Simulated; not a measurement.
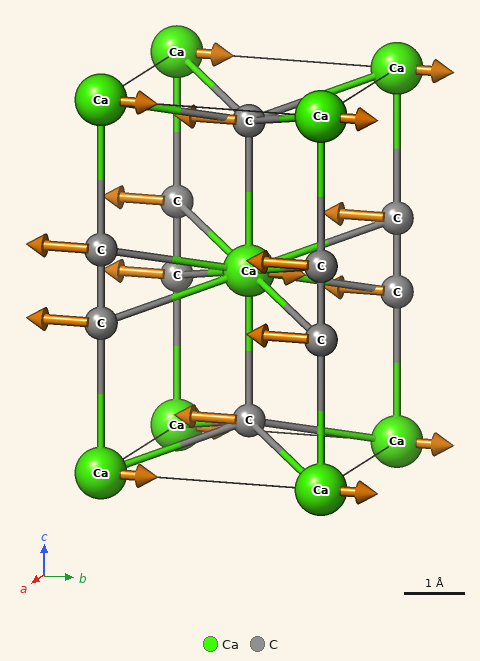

The lowest optical mode of a crystal of CaC$_{2}$, space group I4/mmm (No. 139), at the zone centre. The orange arrows are the displacements of the atoms (eigenvector over the root of the mass), of arbitrary overall length and sign. Style: ball-and-stick. Shown: the conventional cell (2 times the calculation's cell), slightly off an axis. Lengths and directions refer to the drawn axes.

These are results of DFT PBE, scalar-relativistic, plane waves, PAW, not measurements.

Input
```yaml
crystal:
  lattice:
    - [-1.9447789286, 1.9447789286, 3.1957860527]
    - [1.9447789286, -1.9447789286, 3.1957860527]
    - [1.9447789286, 1.9447789286, -3.1957860527]
  atoms:
    - { symbol: Ca, position: [0.0, 0.0, 0.0] }
    - { symbol: C, position: [0.5985939579, 0.5985939579, 0.0] }
    - { symbol: C, position: [0.4014060421, 0.4014060421, 0.0] }
basis:
  ecutwfc: 420
kpoints:
  mp_grid: { grid: [10, 10, 10] }
hamiltonian:
  xc: pbe
scf:
  occupations: { method: gaussian, width: 0.05 }
output:
  eigenvalues: true
phonons:
  method: fd
  supercell: [1, 1, 1]
  amplitude: 0.02
  eigenvectors: true
  dielectric: false
```

Run as
```bash
dft run input.yaml --threads 2 --pin off --max-ram 5120MiB --backend cpu --events-out ev --progress --plain --runs-dir out
```

Frequencies are those without the non-analytic (LO–TO) term.

> Is this crystal at a minimum with respect to the drawn distortion?

Yes: this softest mode has a real frequency, and so have all others here. That speaks for this wave vector alone: the rest of the zone isn't judged here. This is the E_u mode (doubly degenerate; one member of the set is drawn) at 213 cm⁻¹, the lowest optical level, infrared-active by symmetry. The C sublattice moves against the Ca sublattice, along b; the kinetic energy is shared as C 63 %, Ca 37 %.

The PBE phonon run behind this took 22 s of wall time on 2 threads of Arm Neoverse V1, with a peak memory of 0.51 GiB. The host was shared with other jobs. The program was a development build.
